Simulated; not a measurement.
## Run report: SnO2, band-structure calculation

The run: band-structure calculation of SnO2 (P4₂/mnm, 6 atoms in the cell). Method and program: DFT, LDA, all-electron LAPW, scalar-relativistic, no spin polarisation.

The structure derives from an entry of the Crystallography Open Database. It belongs to a series of runs on one base structure; here: equal xx and yy strain of +1 %. Figures and captions count atoms from 1; the log counts them from 0 in places.

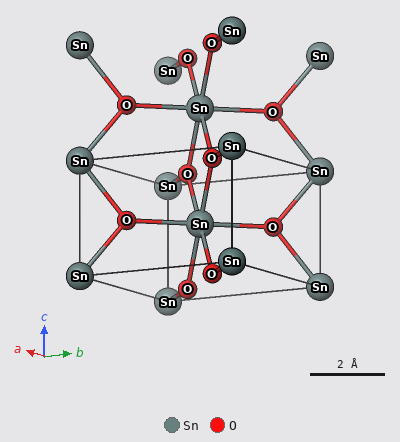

The structure (ball-and-stick view of the cell of the calculation, repeated 1 × 1 × 2, seen at an oblique angle). An atom can appear more than once, as a periodic image. Near neighbours in the periodic cell (some may lie outside the picture): Sn has 6 O at 2.07 Å; O has 3 Sn at 2.07 Å.

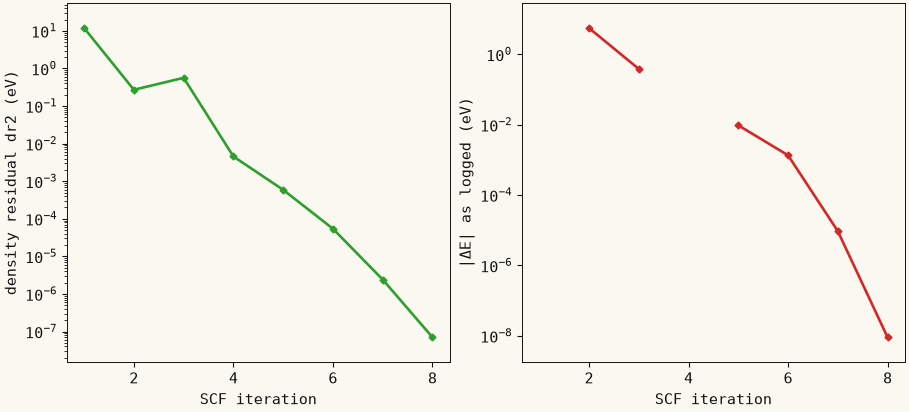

Convergence of the self-consistent field: density residual dr2 and size of the energy change against the SCF iteration. The residual comes down, with one marked jump up, by a factor of about 2, at step 3.

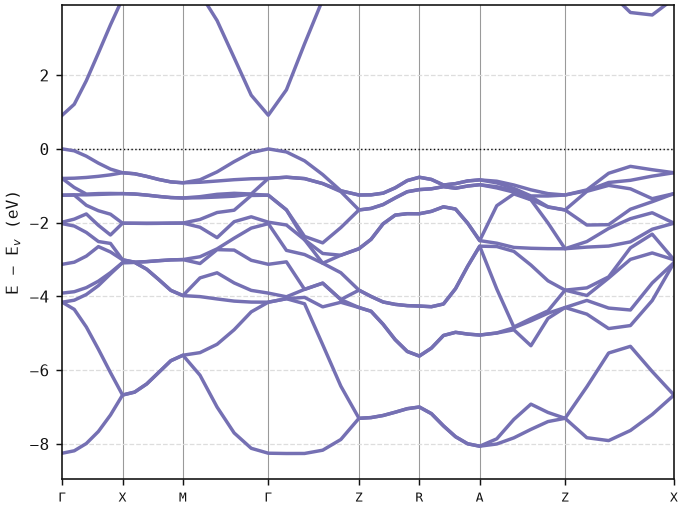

Band structure along Γ–X–M–Γ–Z–R–A–Z–X, with energies from the valence-band top. There is a gap of 0.91 eV on this path, direct, at Γ.

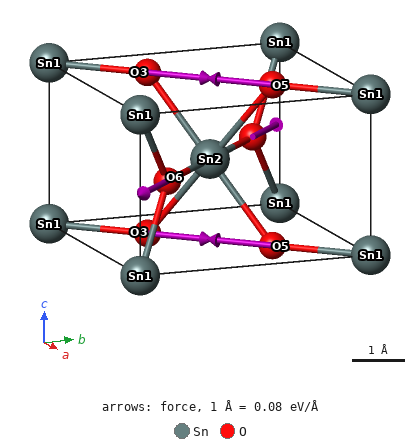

Forces on the atoms as pink arrows (ball-and-stick view of the cell of the calculation, seen slightly off an axis; atoms are numbered from 1 in the order of the input). The largest act on all 4 O atoms (0.11 eV/Å). The geometry is not a stationary point of this energy.

The input and output of the run follow.

**The input**
```yaml
crystal:
  lattice:
    - [4.7847235, 0.0, 0.0]
    - [0.0, 4.7847235, 0.0]
    - [0.0, 0.0, 3.1864]
  atoms:
    - { symbol: Sn, position: [0.0, 0.0, 0.0] }
    - { symbol: Sn, position: [0.5, 0.5, 0.5] }
    - { symbol: O, position: [0.30562, 0.30562, 0.0] }
    - { symbol: O, position: [0.19438, 0.80562, 0.5] }
    - { symbol: O, position: [0.69438, 0.69438, 0.0] }
    - { symbol: O, position: [0.80562, 0.19438, 0.5] }
kpoints:
  mp_grid: { grid: [4, 4, 6] }
  band_path:
    path:
      - [0.0, 0.0, 0.0]
      - [0.0, 0.5, 0.0]
      - [0.5, 0.5, 0.0]
      - [0.0, 0.0, 0.0]
      - [0.0, 0.0, 0.5]
      - [0.0, 0.5, 0.5]
      - [0.5, 0.5, 0.5]
      - [0.0, 0.0, 0.5]
      - [0.0, 0.5, 0.0]
    npoints: 5
scf:
  occupations: { method: fermi_dirac, width: 0.03 }
hamiltonian:
  xc: lda
  pseudopotentials: { kind: all_electron, lapw: { basis_error: 0.001 } }
output:
  forces: true
  stress: true
  eigenvalues: true
```

Launch command:
```bash
dft run input.yaml --threads 2 --pin off --max-ram 8192MiB --backend cpu --events-out ev --progress --plain --runs-dir out
```

**Output**
```
LAPW: plane waves up to 10.315 Å⁻¹, error target 1.0e-3 eV per atom; small_component_spin mean_spin; O in spheres of 0.911 Å, 8 of its electrons in bands, Dirac shells []; Sn in spheres of 1.155 Å, 32 of its electrons in bands, Dirac shells [] (how accurate: hamiltonian.pseudopotentials.lapw.basis_error, Limitations)
Engine: dft, aarch64-unknown-linux-gnu
Pseudopotentials: kind: all_electron
Pseudopotential: Sn, LAPW, valence charge 32, lapw/all_electron/scalar/gaussian/Sn, Koelling and Harmon's equation, gaussian nucleus
Pseudopotential: O, LAPW, valence charge 8, lapw/all_electron/scalar/gaussian/O, Koelling and Harmon's equation, gaussian nucleus
Functional definition: SPW92
  exchange = slater_x
  correlation = pw_c
Crystal: 6 atoms, lattice volume = 72.948 Å³
Basis set: ecut = 405.36635924496886 eV, 1379 PW (Γ), exchange–correlation at level 2
Bands: 58, of which v1, the nominal top of the filled ones, is band 48 counted from 1 (47 counted from 0)
Symmetry: 16 space group operations
Space group: P42/mnm (ITA 136), of the structure as read, at distance tolerance 4.2e-5 Å
k-points: 24 of 96
Non-local potential: Sn, projectors of the file, none
Non-local potential: O, projectors of the file, none
Initial density: superposition of atomic densities (chi_scale 0.1, normalization cell, long waves kept (reshape's long-wave potential 0.00 eV rms))
Initial wavefunctions: plane waves of lowest kinetic energy (no species holds an atomic orbital)
Functional: x = slater, c = lda
iter 1 solved again at ethr=1.24e-2 eV; its pass at ethr=1.00e-1 eV (dr2=1.19e1 eV) is discarded
SCF iter   1: F=—  HF=-344041.220371 eV  |F-HF|=—  |Δ(HF+E_count)|=         —  Δρ=1.21e-1  dr2=1.19e1  ethr=1.24e-2  ⟨swp⟩=2.0  Hψ=8538  notcnv=0
preconditioner: auto → Resta (q_TF=auto, 2.856 Å⁻¹)  ε∞=3.2  [insulator: Δε(μ)=3.335 eV  Ē_g=21.035 eV  σ=0.030 eV  W_gap=1.00  n_scr=30 (ndim 8)  ℏωp=31.4 eV  f_vac=0.075  D(μ)=0.00/eV (n_scr^D=0)  ε∞_Penn≈3.2]
iter 2 solved again at ethr=2.85e-4 eV; its pass at ethr=1.24e-2 eV (dr2=2.73e-1 eV) is discarded
SCF iter   2: F=—  HF=-344035.640899 eV  |F-HF|=—  |Δ(HF+E_count)|=    5.58e0  Δρ=2.32e-2  dr2=2.71e-1  ethr=2.85e-4  ⟨swp⟩=2.5  Hψ=7098  notcnv=0
SCF iter   3: F=—  HF=-344035.255403 eV  |F-HF|=—  |Δ(HF+E_count)|=   3.85e-1  Δρ=2.50e-2  dr2=5.64e-1  ethr=2.83e-4  ⟨swp⟩=3.0  Hψ=4507  notcnv=0
SCF iter   4: F=—  HF=-344035.109756 eV  |F-HF|=—  |Δ(HF+E_count)|=         —  Δρ=3.24e-3  dr2=4.55e-3  ethr=2.83e-4  ⟨swp⟩=2.3  Hψ=4234  notcnv=0
the basis was enlarged: its passes take 444.4 KiB over the memory plan, 2 of 2 planned eigensolver slots
SCF iter   5: F=—  HF=-344035.100153 eV  |F-HF|=—  |Δ(HF+E_count)|=   9.60e-3  Δρ=1.29e-3  dr2=5.90e-4  ethr=4.74e-6  ⟨swp⟩=2.0  Hψ=3986  notcnv=0
SCF iter   6: F=—  HF=-344035.098800 eV  |F-HF|=—  |Δ(HF+E_count)|=   1.35e-3  Δρ=2.41e-4  dr2=5.44e-5  ethr=6.15e-7  ⟨swp⟩=3.0  Hψ=4260  notcnv=0
SCF iter   7: F=—  HF=-344035.098791 eV  |F-HF|=—  |Δ(HF+E_count)|=   9.43e-6  Δρ=5.46e-5  dr2=2.42e-6  ethr=5.67e-8  ⟨swp⟩=2.0  Hψ=3984  notcnv=0
SCF iter   8: F=-344035.098791 eV  HF=-344035.098791 eV  |F-HF|=1.61e-8  |Δ(HF+E_count)|=   9.08e-9  Δρ=8.10e-6  dr2=7.04e-8  ethr=2.52e-9  ⟨swp⟩=2.0  Hψ=3984  notcnv=0
SCF 1 converged in 8 iterations: F = -344035.098791 eV  dr2 = 7.04e-8
NSCF: frozen V_eff on 41 k-points
SCF converged after 8 iterations
Free energy (F): -344035.098791 eV
Harris-Foulkes:  -344035.098791 eV  (|F-HF|=1.61e-8)
Internal energy: -344035.098791 eV  (E = F + TS)
E sigma→0 (E₀):  -344035.098791 eV
Fermi energy:    11.579501 eV
--- Per-component energies (eV) ---
  E_band       = -14391.625654
  E_kinetic    = 361275.540030
  E_xc         = -9588.133835
  E_electrostatic = -695722.504986  (all electrons and nuclei)
  E_smearing   = -0.000000  (= −TS)
  E_closure    = 0.000000  (closes the sum)
  E_atoms      = -343992.751054  (free atoms, spherical and without spin; not in F)
  Σ components = -344035.098791   (vs F -344035.098791, Δ=0.00e0)
  Basis errors (estimates in eV, not in F): energy 4.3e-4 per atom: plane waves 4.0e-4 (2.4e-4 summed), levels above the bands 1.9e-174, relativity 9.4e-9, radial functions 3.4e-5, core shells 2.6e-7; eigenvalues (radial functions only) 2.4e-5; not estimated: angular momenta, meshes, grids; target (lapw.basis_error) 1.0e-3; muffin-tin radii O 0.911 Å, Sn 1.155 Å
--- Forces (eV/Å), atoms counted from 1 ---
  atom   1  Sn     0.00000000    -0.00000000     0.00000000
  atom   2  Sn     0.00000000     0.00000000     0.00000000
  atom   3  O      0.07874184     0.07874184     0.00000000
  atom   4  O     -0.07874184     0.07874184     0.00000000
  atom   5  O     -0.07874184    -0.07874184     0.00000000
  atom   6  O      0.07874184    -0.07874184     0.00000000
  max |Σ_I F_I| component: 0.00e0 eV/Å
--- Stress (GPa, compression-positive) ---
       -5.084262       0.000000       0.000000
        0.000000      -5.084262       0.000000
        0.000000       0.000000      -3.461040
  P = ⅓ Tr σ = -4.5432 GPa (-45.432 kbar)
--- Band table (eV; the first three rows and the last of 24) ---
  k-point 0: bands = ["-489.3126", "-489.3126", "-489.3126", "-489.3126", "-455.8064", "-455.8064", "-455.8056", "-455.8056", "-455.7853", "-455.7853", "-455.7845", "-455.7845", "-455.7751", "-455.7751", "-116.2562", "-116.2561", "-72.2256", "-72.2256", "-72.1986", "-72.1984", "-72.1933", "-72.1933", "-9.8781", "-9.1753", "-8.9031", "-8.8873", "-8.8873", "-8.7872", "-8.7516", "-8.6672", "-8.6542", "-8.6542", "-7.5637", "-5.6690", "-5.6690", "-3.9591", "2.8683", "6.9646", "6.9646", "7.2113", "7.9922", "9.0951", "9.1347", "9.8667", "9.8667", "10.3210", "10.3210", "11.1231", "12.0359", "16.9845", "17.1689", "17.1689", "21.0668", "21.2855", "22.7174", "22.7174", "23.2582", "23.3183"]
  k-point 1: bands = ["-489.3126", "-489.3126", "-489.3126", "-489.3126", "-455.8064", "-455.8064", "-455.8056", "-455.8056", "-455.7853", "-455.7853", "-455.7845", "-455.7845", "-455.7751", "-455.7751", "-116.2561", "-116.2561", "-72.2255", "-72.2255", "-72.1997", "-72.1995", "-72.1932", "-72.1932", "-9.7524", "-9.1145", "-9.1145", "-9.0399", "-8.8536", "-8.8024", "-8.7410", "-8.6872", "-8.6872", "-8.6680", "-7.3975", "-5.2770", "-5.2770", "-4.1549", "2.8565", "6.9820", "7.2154", "7.2154", "7.5350", "8.1772", "8.8727", "8.9440", "8.9440", "10.3406", "10.3406", "10.8957", "13.5472", "17.4516", "18.2511", "18.2511", "19.8977", "22.3797", "22.6270", "22.6270", "22.8559", "23.2782"]
  k-point 2: bands = ["-489.3126", "-489.3126", "-489.3126", "-489.3126", "-455.8064", "-455.8064", "-455.8056", "-455.8056", "-455.7853", "-455.7853", "-455.7845", "-455.7845", "-455.7751", "-455.7751", "-116.2560", "-116.2560", "-72.2253", "-72.2253", "-72.2020", "-72.2019", "-72.1931", "-72.1931", "-9.4829", "-9.4829", "-9.4586", "-8.9750", "-8.7417", "-8.7417", "-8.7359", "-8.7156", "-8.7153", "-8.6736", "-6.8088", "-4.7947", "-4.5580", "-4.5580", "3.0190", "5.4138", "6.8549", "7.3557", "7.3557", "8.0425", "8.0425", "8.1131", "8.7024", "10.1198", "10.1198", "10.2795", "15.5241", "17.6574", "19.5462", "20.2123", "20.2123", "21.7834", "22.2555", "22.2555", "23.2574", "23.3656"]
  k-point 23: bands = ["-489.3126", "-489.3126", "-489.3126", "-489.3126", "-455.8064", "-455.8064", "-455.8056", "-455.8056", "-455.7853", "-455.7853", "-455.7845", "-455.7845", "-455.7751", "-455.7751", "-116.2560", "-116.2560", "-72.2252", "-72.2252", "-72.2031", "-72.2031", "-72.1930", "-72.1930", "-9.6503", "-9.6503", "-9.1788", "-9.1788", "-8.7702", "-8.7702", "-8.6836", "-8.6836", "-8.6425", "-8.6425", "-5.6299", "-5.6299", "-4.2903", "-4.2903", "3.0587", "3.0587", "6.0730", "6.0730", "8.4843", "8.4843", "8.6349", "8.6349", "10.1513", "10.1513", "10.2824", "10.2824", "15.5376", "15.5376", "19.6584", "19.6584", "21.7858", "21.7858", "21.8030", "21.8030", "23.8162", "23.8162"]
```

**Results in brief**

```json
{"quantity": "outcome", "value": "converged"}
{"quantity": "space group (tolerance 0.01 Å)", "value": "P4₂/mnm (136)"}
{"quantity": "electrons in bands", "value": "96"}
{"quantity": "free energy", "value": "−344035.0988 eV"}
{"quantity": "Fermi energy", "value": "11.580 eV"}
{"quantity": "pressure", "value": "−4.54 GPa"}
{"quantity": "electronic character", "value": "gap of 0.91 eV"}
{"quantity": "largest force (length of the vector)", "value": "0.111 eV/Å"}
{"quantity": "hardware", "value": "2 threads of Arm Neoverse V2, 24 GiB of memory available, shared host"}
{"quantity": "wall time", "value": "39 s (CPU time 77 s)"}
{"quantity": "peak memory", "value": "0.57 GiB"}
```
